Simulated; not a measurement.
The calculation's input:

```
crystal:
  lattice:
    - [4.086668, 0.0, 0.0]
    - [0.0, 4.086668, 0.0]
    - [0.0, 0.0, 4.086668]
  atoms:
    - { symbol: Ti, position: [0.5, 0.5, 0.0], spin: 0.17 }
    - { symbol: Ti, position: [0.0, 0.5, 0.5], spin: 0.17 }
    - { symbol: Ti, position: [0.5, 0.0, 0.5], spin: 0.17 }
    - { symbol: O, position: [0.0, 0.5, 0.0] }
    - { symbol: O, position: [0.5, 0.0, 0.0] }
    - { symbol: O, position: [0.0, 0.0, 0.5] }
basis:
  ecutwfc: 420
kpoints:
  mp_grid: { grid: [10, 10, 10] }
hamiltonian:
  xc: pbesol
scf:
  occupations: { method: gaussian, width: 0.1 }
output:
  forces: true
  stress: true
  eigenvalues: true
  populations: true
  write_density: true
  write_potential: true
  elf: true
  volumetric_format: npy
magnetization:
  spin_polarized: true
```

Run with:

```sh
dft run input.yaml --threads 1 --pin off --max-ram 2560MiB --backend cpu --events-out ev --progress --plain --runs-dir out
```

Below, planes, directions and counts refer to the conventional cell (a = 4.09 Å, b = 4.09 Å, c = 4.09 Å, α = 90.00°, β = 90.00°, γ = 90.00°).

Space group Pm-3m; a cell that goes back to a database of computed crystals (as listed there, or changed since), not necessarily the ambient phase; computed pressure about −8 GPa in this cell; the program warned that a starting moment wasn't kept; spin-polarised, but the moments vanished.

These are results of an electronic-structure code, DFT PBEsol, scalar-relativistic, plane waves, PAW, not measurements.

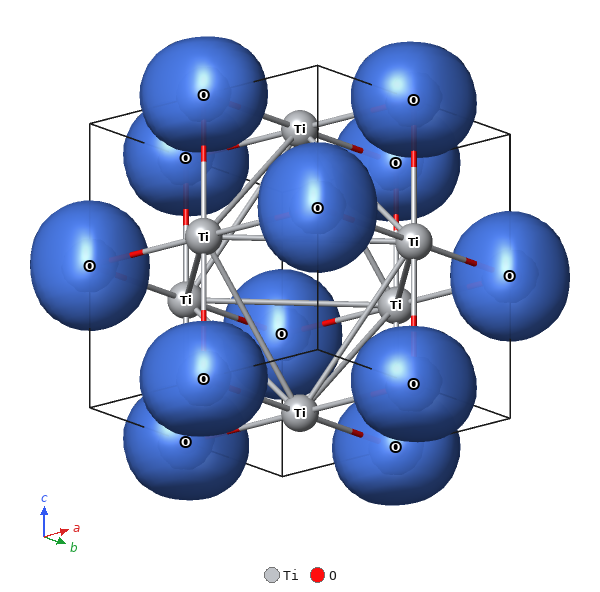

TiO. Isosurface of the ELF at 0.7 (blue), seen at an oblique angle. Core shells and regions of very low density are left out. Sticks mark near contacts.

In a PAW calculation such maps are meaningful between the atoms, not at the nuclei.

**Identify the bonds, lone pairs and shells in this picture.**

The surface consists of three regions wrapped around O (the valence shell of each), counted in one cell of 6 atoms. Regions shared between cells count once. Along the contacts the grid gives the following. Ti–O (2.04 Å): the ELF peaks at about 0.80 in the valence shell of O, 0.6 Å from its nucleus, and is about 0.15 at the midpoint: no localised pair shows between them. Ti–Ti (2.89 Å): the ELF is about 0.20 at the midpoint; no localised pair shows between them.

Timing: a run of the PBEsol single point behind this (6 atoms in its input) took 70 s (wall time) on one thread of Intel Xeon at 2.5 GHz (Skylake/Cascade Lake), with a peak memory of 0.53 GiB. The host was shared, and the program was a development build.
